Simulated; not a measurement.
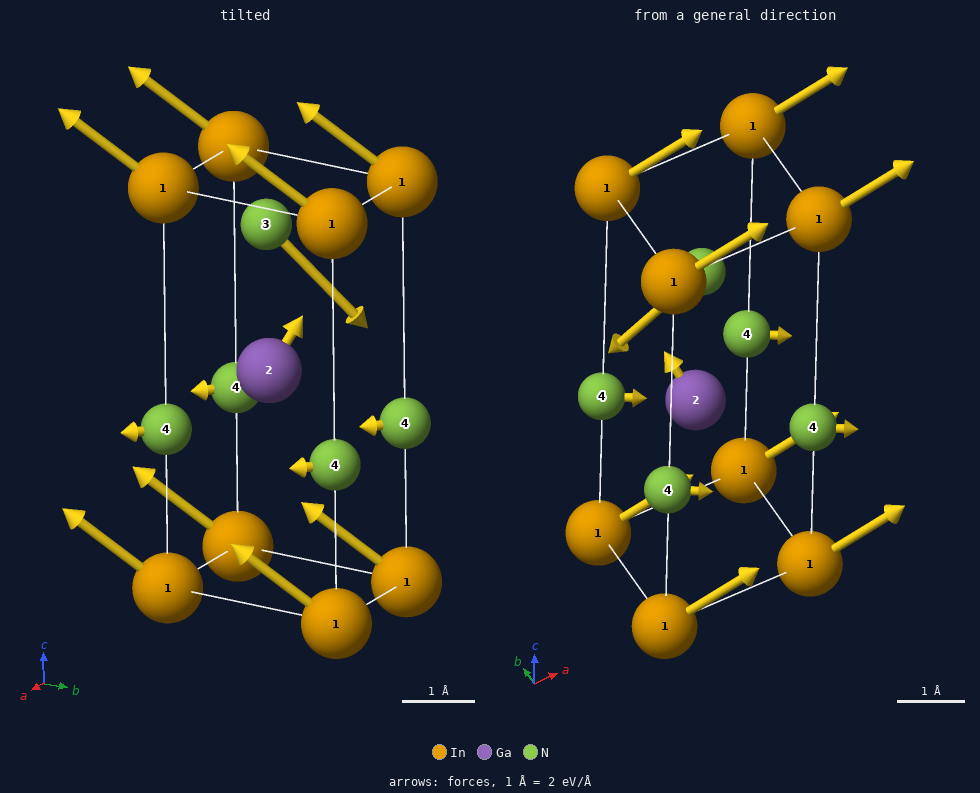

The structure above is drawn in spheres-only style and viewed slightly off an axis and from a general direction. The lines enclose the cell (the run's own, in a reduced setting); boundary atoms appear with their images. The arrows are the computed forces on the atoms.

System: InGaN₂. The calculation used DFT r2SCAN, scalar-relativistic, plane waves, PAW, with an energy cutoff of 500 eV, k-points about 0.19 Å⁻¹ apart, Gaussian smearing of 0.05 eV, no spin polarisation.

Judging by the arrows, is the geometry relaxed?

No. The atoms still feel forces of up to about 3.6 eV/Å, far above a usual threshold of 0.01 to 0.03 eV/Å.

Which atom carries the strongest force?

N3, about 3.6 eV/Å.

The model was built from a structure listed in the Materials Project. The cell was then strained or its atoms displaced on purpose. An electronic-structure calculation with the program was run on it.

Timing: the r2SCAN single point behind this (4 atoms in its input) took 46 s of wall time on 2 threads of Arm Neoverse V2, with a peak memory of 0.94 GiB. The host was shared, and the program was a development build.
